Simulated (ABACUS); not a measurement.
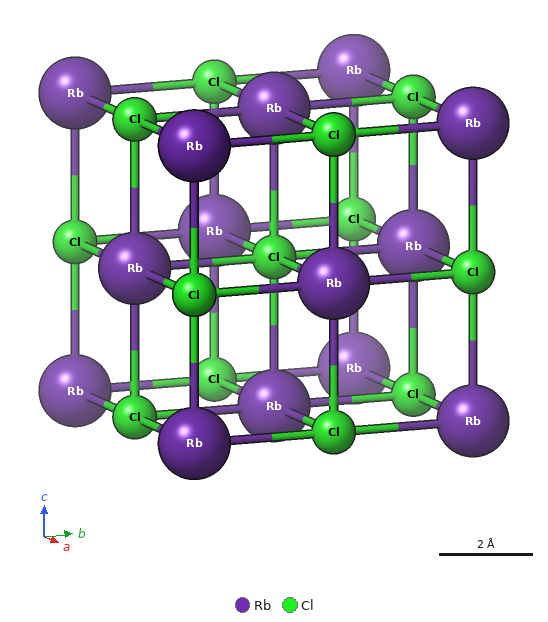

The input geometry (ball-and-stick view of the cell 4 times as large as that of the calculation, set on its symmetry axes, seen slightly off an axis).

**Run report: RbCl, band-structure run**

System: RbCl (Fm-3m, 2 atoms in the cell).
Method: Kohn-Sham DFT of a periodic cell, PW91, SG15 ONCV 1.2 PBE, no spin polarisation (ABACUS 3.10.1).

The structure derives from an entry of the Crystallography Open Database. It belongs to a series of runs on one base structure; here: bands on the converged density.

**The input**
```
INPUT_PARAMETERS
suffix              RbCl
calculation         nscf
basis_type          pw
pseudo_dir          ./
symmetry            -1
dft_functional      GGA_X_PW91+GGA_C_PW91
ecutwfc             60.0
pseudo_rcut         10
nspin               1
nbands              18
ks_solver           dav
smearing_method     fd
smearing_sigma      0.00367493
scf_thr             1e-08
scf_nmax            100
mixing_type         broyden
mixing_beta         0.7
init_chg            file
pw_diag_thr         1e-07
out_band            1
kpar                4
```

**File STRU**
```
ATOMIC_SPECIES
Rb 85.4678 Rb_ONCV_PBE-1.2.upf
Cl 35.4500 Cl_ONCV_PBE-1.2.upf

LATTICE_CONSTANT
1.8897261246

LATTICE_VECTORS
0.0000000000 3.2740000000 3.2740000000
3.2740000000 0.0000000000 3.2740000000
3.2740000000 3.2740000000 0.0000000000

ATOMIC_POSITIONS
Direct

Rb
0.0
1
0.0000000000 0.0000000000 0.0000000000 1 1 1

Cl
0.0
1
0.5000000000 0.5000000000 0.5000000000 1 1 1
```

**File KPT**
```
K_POINTS
12
Line
0.00000000 0.00000000 0.00000000 10 // G
0.50000000 0.00000000 0.50000000 10 // X
0.50000000 0.25000000 0.75000000 10 // W
0.37500000 0.37500000 0.75000000 10 // K
0.00000000 0.00000000 0.00000000 10 // G
0.50000000 0.50000000 0.50000000 10 // L
0.62500000 0.25000000 0.62500000 10 // U
0.50000000 0.25000000 0.75000000 10 // W
0.50000000 0.50000000 0.50000000 10 // L
0.37500000 0.37500000 0.75000000 1 // K
0.62500000 0.25000000 0.62500000 10 // U
0.50000000 0.00000000 0.50000000 1 // X
```

Run on 4 threads of Intel Xeon @ 2.50GHz (Skylake/Cascade Lake), 16 GiB of memory available, shared host.

Launched with:
```bash
OMP_NUM_THREADS=1 mpirun -np 4 abacus > log
```

**The program's output**
```
ABACUS v3.10.1

               Atomic-orbital Based Ab-initio Computation at UStc

 ------------------------------------------------------------------------------------

 READING GENERAL INFORMATION
                           global_out_dir = OUT.RbCl/
                           global_in_card = INPUT
                               pseudo_dir = ./
                              orbital_dir =
                                    DSIZE = 4
                                    GSIZE = 1

 READING UNITCELL INFORMATION
                                    ntype = 2
                  lattice constant (Bohr) = 1.88973
              lattice constant (Angstrom) = 1

 READING ATOM TYPE 1
                               atom label = Rb
                      L=0, number of zeta = 1
                      L=1, number of zeta = 1
                      L=2, number of zeta = 1
             number of atom for this type = 1

 READING ATOM TYPE 2
                               atom label = Cl
                      L=0, number of zeta = 1
                      L=1, number of zeta = 1
                      L=2, number of zeta = 1
             number of atom for this type = 1

                        TOTAL ATOM NUMBER = 2
DIRECT COORDINATES
    atom                   x                   y                   z     mag                  vx                  vy                  vz
taud_Rb1            0.0000000000        0.0000000000        0.0000000000  0.0000        0.0000000000        0.0000000000        0.0000000000
taud_Cl1            0.5000000000        0.5000000000        0.5000000000  0.0000        0.0000000000        0.0000000000        0.0000000000

                          Volume (Bohr^3) = 473.656
                             Volume (A^3) = 70.1884

 Lattice vectors: (Cartesian coordinate: in unit of a_0)
                   +0              +3.274              +3.274
               +3.274                  +0              +3.274
               +3.274              +3.274                  +0
 Reciprocal vectors: (Cartesian coordinate: in unit of 2 pi/a_0)
            -0.152718           +0.152718           +0.152718
            +0.152718           -0.152718           +0.152718
            +0.152718           +0.152718           -0.152718
 The esolver type has been set to : ksdft_pw

                PAO radial cut off (Bohr) = 10

 Read in pseudopotential file is Rb_ONCV_PBE-1.2.upf
                     pseudopotential type = NC
          exchange-correlation functional = PBE
                 nonlocal core correction = 0
                        valence electrons = 9
                                     lmax = 2
                           number of zeta = 0
                     number of projectors = 6
                           L of projector = 0
                           L of projector = 0
                           L of projector = 1
                           L of projector = 1
                           L of projector = 2
                           L of projector = 2
 XC functional updated to : GGA_X_PW91+GGA_C_PW91
          exchange-correlation functional = GGA_X_PW91+GGA_C_PW91
                PAO radial cut off (Bohr) = 10

 Read in pseudopotential file is Cl_ONCV_PBE-1.2.upf
                     pseudopotential type = NC
          exchange-correlation functional = PBE
                 nonlocal core correction = 0
                        valence electrons = 7
                                     lmax = 1
                           number of zeta = 0
                     number of projectors = 4
                           L of projector = 0
                           L of projector = 0
                           L of projector = 1
                           L of projector = 1
 XC functional updated to : GGA_X_PW91+GGA_C_PW91
          exchange-correlation functional = GGA_X_PW91+GGA_C_PW91
     initial pseudo atomic orbital number = 0

 SETUP THE ELECTRONS NUMBER
            electron number of element Rb = 9
      total electron number of element Rb = 9
            electron number of element Cl = 7
      total electron number of element Cl = 7
            AUTOSET number of electrons:  = 16
                           occupied bands = 8
                                   NBANDS = 18
                                   NLOCAL = 18

%%%%%%%%%%%%%%%%%%%%%%%%%%%%%%%%%%%%%%%%%%%%%%%%%%%%%%%%%%%%%%%%%%%%%%%%%%%%%%%%%%%%%%%%%%%%%%%%%%%%%%%%%%
 Warning: the number of valence electrons in pseudopotential > 1 for Rb: [Kr] 5s1
 Pseudopotentials with additional electrons can yield (more) accurate outcomes, but may be less efficient.
 If you're confident that your chosen pseudopotential is appropriate, you can safely ignore this warning.
%%%%%%%%%%%%%%%%%%%%%%%%%%%%%%%%%%%%%%%%%%%%%%%%%%%%%%%%%%%%%%%%%%%%%%%%%%%%%%%%%%%%%%%%%%%%%%%%%%%%%%%%%%

 SETUP THE PLANE WAVE BASIS
 energy cutoff for charge/potential (unit:Ry) = 240
            fft grid for charge/potential = [ 45, 45, 45 ]
                        fft grid division = [ 1, 1, 1 ]
        big fft grid for charge/potential = [ 45, 45, 45 ]
                                     nbxx = 91125
                                     nrxx = 91125

 SETUP PLANE WAVES FOR CHARGE/POTENTIAL
                    number of plane waves = 29627
                         number of sticks = 1261

 PARALLEL PW FOR CHARGE/POTENTIAL
     PROC   COLUMNS(POT)             PW
        1           1261          29627
 --------------- sum -------------------
        1           1261          29627
                            number of |g| = 312
                                  max |g| = 21.6437
                                  min |g| = 0

----------- Double Check Mixing Parameters Begin ------------
mixing_type: broyden
mixing_beta: 0.7
mixing_gg0: 1
mixing_gg0_min: 0.1
mixing_ndim: 8
----------- Double Check Mixing Parameters End ------------

 SETUP K-POINTS
                                    nspin = 1
                                   nkstot = 102
K-POINTS DIRECT COORDINATES
 KPOINTS    DIRECT_X    DIRECT_Y    DIRECT_Z  WEIGHT
       1  0.00000000  0.00000000  0.00000000  1.0000
       2  0.05000000  0.00000000  0.05000000  1.0000
       3  0.10000000  0.00000000  0.10000000  1.0000
       4  0.15000000  0.00000000  0.15000000  1.0000
       5  0.20000000  0.00000000  0.20000000  1.0000
       6  0.25000000  0.00000000  0.25000000  1.0000
       7  0.30000000  0.00000000  0.30000000  1.0000
       8  0.35000000  0.00000000  0.35000000  1.0000
       9  0.40000000  0.00000000  0.40000000  1.0000
      10  0.45000000  0.00000000  0.45000000  1.0000
      11  0.50000000  0.00000000  0.50000000  1.0000
      12  0.50000000  0.02500000  0.52500000  1.0000
      13  0.50000000  0.05000000  0.55000000  1.0000
      14  0.50000000  0.07500000  0.57500000  1.0000
      15  0.50000000  0.10000000  0.60000000  1.0000
      16  0.50000000  0.12500000  0.62500000  1.0000
      17  0.50000000  0.15000000  0.65000000  1.0000
      18  0.50000000  0.17500000  0.67500000  1.0000
      19  0.50000000  0.20000000  0.70000000  1.0000
      20  0.50000000  0.22500000  0.72500000  1.0000
      21  0.50000000  0.25000000  0.75000000  1.0000
      22  0.48750000  0.26250000  0.75000000  1.0000
      23  0.47500000  0.27500000  0.75000000  1.0000
      24  0.46250000  0.28750000  0.75000000  1.0000
      25  0.45000000  0.30000000  0.75000000  1.0000
      26  0.43750000  0.31250000  0.75000000  1.0000
      27  0.42500000  0.32500000  0.75000000  1.0000
      28  0.41250000  0.33750000  0.75000000  1.0000
      29  0.40000000  0.35000000  0.75000000  1.0000
      30  0.38750000  0.36250000  0.75000000  1.0000
[... 72 further k points ...]

           k-point number in this process = 26
       minimum distributed K point number = 25

[... K-POINTS CARTESIAN COORDINATES: 26 rows ...]

[... K-POINTS DIRECT COORDINATES: 26 rows ...]

 SETUP PLANE WAVES FOR WAVE FUNCTIONS
     energy cutoff for wavefunc (unit:Ry) = 60
              fft grid for wave functions = [ 45, 45, 45 ]
                    number of plane waves = 4645
                         number of sticks = 367

 PARALLEL PW FOR WAVE FUNCTIONS
     PROC   COLUMNS(POT)             PW
        1            367           4645
 --------------- sum -------------------
        1            367           4645

 SETUP NONLOCAL PSEUDOPOTENTIALS IN PLANE WAVE BASIS
 Rb non-local projectors:
 projector 1 L=0
 projector 2 L=0
 projector 3 L=1
 projector 4 L=1
 projector 5 L=2
 projector 6 L=2
 Cl non-local projectors:
 projector 1 L=0
 projector 2 L=0
 projector 3 L=1
 projector 4 L=1
      TOTAL NUMBER OF NONLOCAL PROJECTORS = 26

 Init Non-Local PseudoPotential table :
 Init Non-Local-Pseudopotential done.

                                     npwx = 3736

 -------------------------------------------
 NONSELF-CONSISTENT
 -------------------------------------------
                                 init_chg = file
 try to read charge from file
 Read in the charge density: OUT.RbCl//RbCl-CHARGE-DENSITY.restart

 PW ALGORITHM --------------- ION=   1  ELEC=   1--------------------------------
 k(1/102) Iter steps (avg)=23 threshold=1e-07
 k(2/102) Iter steps (avg)=24 threshold=1e-07
 k(3/102) Iter steps (avg)=22 threshold=1e-07
 k(4/102) Iter steps (avg)=19 threshold=1e-07
 k(5/102) Iter steps (avg)=16 threshold=1e-07
 k(6/102) Iter steps (avg)=16 threshold=1e-07
 k(7/102) Iter steps (avg)=17 threshold=1e-07
 k(8/102) Iter steps (avg)=24 threshold=1e-07
 k(9/102) Iter steps (avg)=17 threshold=1e-07
 k(10/102) Iter steps (avg)=16 threshold=1e-07
 k(11/102) Iter steps (avg)=17 threshold=1e-07
 k(12/102) Iter steps (avg)=20 threshold=1e-07
 k(13/102) Iter steps (avg)=19 threshold=1e-07
 k(14/102) Iter steps (avg)=21 threshold=1e-07
 k(15/102) Iter steps (avg)=19 threshold=1e-07
 k(16/102) Iter steps (avg)=20 threshold=1e-07
 k(17/102) Iter steps (avg)=18 threshold=1e-07
 k(18/102) Iter steps (avg)=21 threshold=1e-07
 k(19/102) Iter steps (avg)=21 threshold=1e-07
 k(20/102) Iter steps (avg)=18 threshold=1e-07
 k(21/102) Iter steps (avg)=18 threshold=1e-07
 k(22/102) Iter steps (avg)=19 threshold=1e-07
 k(23/102) Iter steps (avg)=19 threshold=1e-07
 k(24/102) Iter steps (avg)=20 threshold=1e-07
 k(25/102) Iter steps (avg)=19 threshold=1e-07
 k(26/102) Iter steps (avg)=19 threshold=1e-07
[... levels at 26 k points of this process ...]

 Density error is 0.00000000000
                          Error Threshold = 1.00000000000e-07
----------------------------------------------------------
     Energy           Rydberg                 eV
----------------------------------------------------------
 E_KohnSham     -79.4498442455       -1080.9705869509
 E_KS(sigma->0) -79.4498442455       -1080.9705869509
 E_Harris       -79.4498442455       -1080.9705869509
 E_band         -7.7623867725        -105.6126901857
 E_one_elec     -23.1482563599       -314.9481852598
 E_Hartree      16.4272942012        223.5048038592
 E_xc           -13.4640720357       -183.1880979686
 E_Ewald        -59.2648100510       -806.3391075817
 E_entropy(-TS) 0.0000000000         0.0000000000
 E_descf        0.0000000000         0.0000000000
 E_exx          0.0000000000         0.0000000000
 E_Fermi        0.2067831874         2.8134295999
----------------------------------------------------------

 charge density convergence is achieved
 final etot is -1080.9705870 eV
 EFERMI = 2.8134295999 eV

 STATE ENERGY(eV) AND OCCUPATIONS    NSPIN == 1
 1/26 kpoint (Cartesian) = 0.0000 0.0000 0.0000 (3719 pws)
       1       -22.8856      0.0196078
       2       -10.9714      0.0196078
       3       -6.93932      0.0196078
       4       -6.93932      0.0196078
       5       -6.93932      0.0196078
       6       0.998353      0.0196078
       7       0.998353      0.0196078
       8       0.998353      0.0196078
       9        6.08206    7.96988e-31
      10        9.05281    1.25271e-56
      11        9.05281    1.25271e-56
      12        9.05281    1.25271e-56
      13        10.0425    3.17082e-65
      14        10.0425    3.17082e-65
      15        13.2162        0.00000
      16        18.1787        0.00000
      17        18.1787        0.00000
      18        18.1787        0.00000

 2/26 kpoint (Cartesian) = 0.0000 0.015272 0.0000 (3719 pws)
       1       -22.8850      0.0196078
       2       -10.9736      0.0196078
       3       -6.94189      0.0196078
       4       -6.94189      0.0196078
       5       -6.93415      0.0196078
       6       0.947347      0.0196078
       7       0.994019      0.0196078
       8       0.994019      0.0196078
       9        6.16256    1.59325e-31
      10        8.97517    5.91910e-56
      11        9.11932    3.31275e-57
      12        9.11932    3.31275e-57
      13        10.0639    2.06764e-65
      14        10.1239    6.23084e-66
      15        13.3576        0.00000
      16        17.8189        0.00000
      17        17.8189        0.00000
      18        18.1928        0.00000

 3/26 kpoint (Cartesian) = 0.0000 0.030544 0.0000 (3727 pws)
       1       -22.8834      0.0196078
       2       -10.9790      0.0196078
       3       -6.94936      0.0196078
       4       -6.94936      0.0196078
       5       -6.92247      0.0196078
       6       0.817366      0.0196078
       7       0.982062      0.0196078
       8       0.982062      0.0196078
       9        6.38263    1.95318e-33
      10        8.77152    3.47652e-54
      11        9.31611    6.46948e-59
      12        9.31611    6.46947e-59
      13        10.1270    5.85009e-66
      14        10.3584    5.72862e-68
      15        13.7516        0.00000
      16        17.1643        0.00000
      17        17.1643        0.00000
      18        17.8493        0.00000

 4/26 kpoint (Cartesian) = 0.0000 0.045816 0.0000 (3711 pws)
       1       -22.8809      0.0196078
       2       -10.9847      0.0196078
       3       -6.96103      0.0196078
       4       -6.96103      0.0196078
       5       -6.91419      0.0196078
       6       0.660836      0.0196078
       7       0.965207      0.0196078
       8       0.965207      0.0196078
       9        6.69593    3.71087e-36
      10        8.50089    7.79375e-52
      11        9.63544    1.08934e-61
      12        9.63544    1.08934e-61
      13        10.2289    7.62146e-67
      14        10.7113    4.92558e-71
      15        14.3362        0.00000
      16        16.4848        0.00000
      17        16.4848        0.00000
      18        16.6672        0.00000

 5/26 kpoint (Cartesian) = 0.0000 0.061087 0.0000 (3691 pws)
       1       -22.8778      0.0196078
       2       -10.9870      0.0196078
       3       -6.97577      0.0196078
       4       -6.97577      0.0196078
       5       -6.92117      0.0196078
       6       0.529960      0.0196078
       7       0.946873      0.0196078
       8       0.946873      0.0196078
       9        7.06097    2.50449e-39
      10        8.21354    2.44138e-49
      11        10.0647    2.03435e-65
      12        10.0647    2.03435e-65
      13        10.3644    5.07842e-68
      14        11.1114    1.64725e-74
      15        15.0546        0.00000
      16        15.5022        0.00000
      17        15.8485        0.00000
      18        15.8485        0.00000

 6/26 kpoint (Cartesian) = 0.0000 0.076359 0.0000 (3727 pws)
       1       -22.8744      0.0196078
       2       -10.9832      0.0196078
       3       -6.99217      0.0196078
       4       -6.99217      0.0196078
       5       -6.95171      0.0196078
       6       0.458509      0.0196078
       7       0.930098      0.0196078
       8       0.930098      0.0196078
       9        7.45367    9.72400e-43
      10        7.94160    5.61942e-47
      11        10.5248    2.05136e-69
      12        10.5863    5.99952e-70
      13        10.5863    5.99952e-70
      14        11.4469    2.00987e-77
      15        14.4126        0.00000
      16        15.2878        0.00000
      17        15.2878        0.00000
      18        15.8590        0.00000

[... levels at 20 further k points ...]

 --------------------------------------------
 !FINAL_ETOT_IS -1080.970586950859 eV
 --------------------------------------------

 Output bands in file: OUT.RbCl/BANDS_1.dat
```

**Standard output**
```
ABACUS v3.10.1

               Atomic-orbital Based Ab-initio Computation at UStc

 dft_functional readin is: GGA_X_PW91+GGA_C_PW91
 dft_functional in pseudopot file is: PBE
 Please make sure this is what you need
 dft_functional readin is: GGA_X_PW91+GGA_C_PW91
 dft_functional in pseudopot file is: PBE
 Please make sure this is what you need

%%%%%%%%%%%%%%%%%%%%%%%%%%%%%%%%%%%%%%%%%%%%%%%%%%%%%%%%%%%%%%%%%%%%%%%%%%%%%%%%%%%%%%%%%%%%%%%%%%%%%%%%%
 Warning: the number of valence electrons in pseudopotential > 1 for Rb: [Kr] 5s1
 Pseudopotentials with additional electrons can yield (more) accurate outcomes, but may be less efficient.
 If you're confident that your chosen pseudopotential is appropriate, you can safely ignore this warning.
%%%%%%%%%%%%%%%%%%%%%%%%%%%%%%%%%%%%%%%%%%%%%%%%%%%%%%%%%%%%%%%%%%%%%%%%%%%%%%%%%%%%%%%%%%%%%%%%%%%%%%%%%

 UNIFORM GRID DIM        : 45 * 45 * 45
 UNIFORM GRID DIM(BIG)   : 45 * 45 * 45
func,idGGA_X_PW91 109
func,idGGA_C_PW91 134
 ---------------------------------------------------------
 ---------------------------------------------------------
 SPIN    KPOINTS         PROCESSORS  THREADS
 1       102             4           4
 ---------------------------------------------------------
 Use plane wave basis
 ---------------------------------------------------------
 ELEMENT NATOM       XC
 Rb      1
 Cl      1
 ---------------------------------------------------------
 Initial plane wave basis and FFT box
 ---------------------------------------------------------
 -------------------------------------------
 NONSELF-CONSISTENT :
 -------------------------------------------
 START CHARGE      : file
 ITER       ETOT/eV          EDIFF/eV         DRHO     TIME/s
 DA1     -1.08097059e+03   0.00000000e+00   0.0000e+00  22.28
```

**Key numbers**

```csv
quantity,value
outcome,converged
space group (tolerance 0.01 Å),Fm-3m (225)
electrons treated,16
Fermi energy of the self-consistent step,2.805 eV
gap on the band path,5.08 eV
wall time,23 s (CPU time 92 s)
peak memory,0.44 GiB
```
